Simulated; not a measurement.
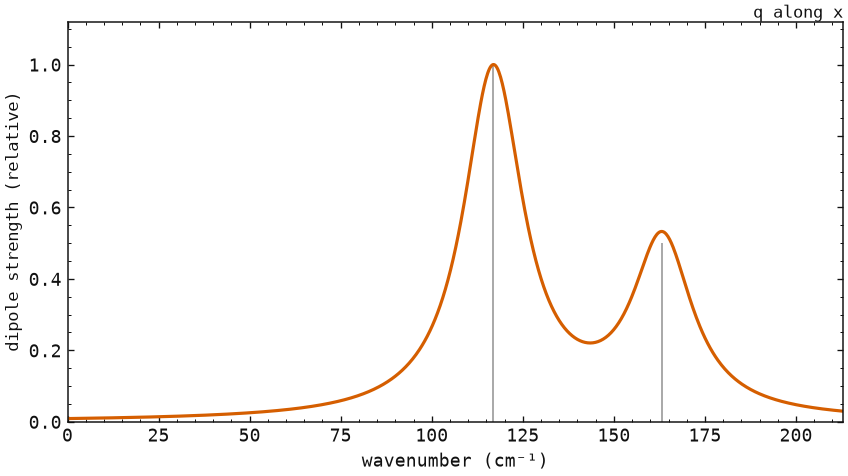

The picture above shows the polar optical modes, transverse and longitudinal, approaching the zone centre along x for KBr, space group Fm-3m (No. 225). Lines are broadened by Lorentzians of 20 cm⁻¹ full width; the spectrum is scaled to its strongest line.

Structure:
```xyz
2
Lattice="0.0000 3.2824 3.2824 3.2824 0.0000 3.2824 3.2824 3.2824 0.0000" Properties=species:S:1:pos:R:3 pbc="T T T"
K     0.0000    0.0000    0.0000
Br    3.2824    3.2824    3.2824
```

Method: optical phonons of an insulator on the approach to the zone centre along x, y and z with the field of polar modes, imaginary frequencies are negative; plane waves with PAW datasets. Level: PBE, no spin polarisation.

```csv
setting,value
wave cutoff,420 eV
k mesh,6×6×6
occupations,fixed
pressure,1 GPa
```

### Which of the stronger lines are transverse and which longitudinal?

The transverse (TO, twofold) lines lie at 116.9 and the longitudinal (LO) ones at 163.3 cm⁻¹, the same along x, y and z by the cubic symmetry.

The PBE phonon run behind this took 21 s of wall time on one thread (processor not recorded). The command was `dft run input.yaml --threads 1 --pin off --max-ram 1228MiB --backend cpu --events-out ev --progress --plain --runs-dir out`. The program was a development build.
